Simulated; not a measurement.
System: CdO₂, space group P-3m1 (No. 164).

Structure:
```xyz
3
Lattice="3.4762 0.0000 0.0000 -1.7381 3.0105 0.0000 0.0000 0.0000 4.1481" Properties=species:S:1:pos:R:3 pbc="T T T"
Cd    0.0000    0.0000    0.0000
O     1.7381    1.0035    3.1350
O     0.0000    2.0070    1.0130
```

Calculation: several magnetic starts of one crystal ranked at fixed atoms, signs over the magnetic atoms (u up, d down), a propagation vector with a half doubling the cell with reversed moments; plane-wave DFT of a periodic cell. Level: r2SCAN.

cell charge 0 e; exact exchange fraction 0; dispersion correction none; potentials PAW default; wave cutoff 500 eV; k mesh 12x12x10; occupation rule Gaussian; occupation width 0.1 eV.

The k mesh is that of the cell as given; doubled cells use half as many points along the doubled vectors; key: 1 = non-magnetic; 2 = ferromagnetic; 3 = antiferromagnetic doubled q=(0 1/2 0).

What does the calculation give for the energy above the lowest of each magnetic start?

Among these starts the lowest is no. 2; the next, no. 3, is 87 meV/atom higher.

| magnetic start | energy above the lowest (meV/atom) | largest site moment (μB) | final order |
| --- | --- | --- | --- |
| no. 1 | 213 | 0.000 | non-magnetic |
| no. 2 | 0 | 0.947 | ferromagnetic |
| no. 3 | 87 | 0.826 | antiferromagnetic |

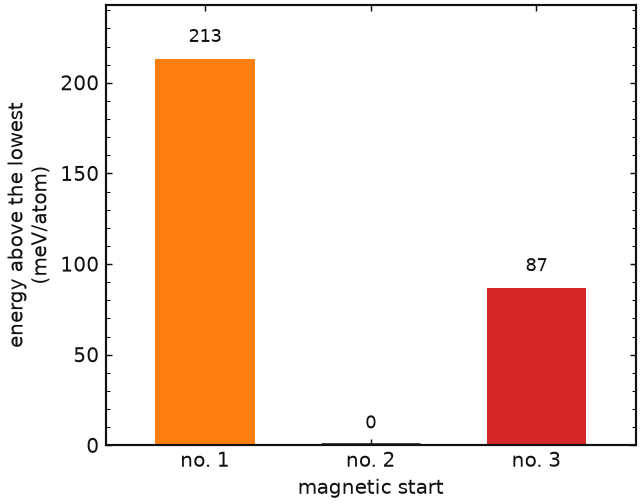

Caveats: not tested for a lower state; the state may not be the lowest.

Cost: 3 timed runs behind this (r2SCAN single point; inputs of 3 to 6 atoms) needed 24 s to 4.1 min of wall time each, on one thread of Arm Neoverse V2. Launch command: `dft run input.yaml --threads 1 --pin off --max-ram 2560MiB --backend cpu --events-out ev --progress --plain --runs-dir out`. The hosts were shared, so the times are rough. The program was a development build.
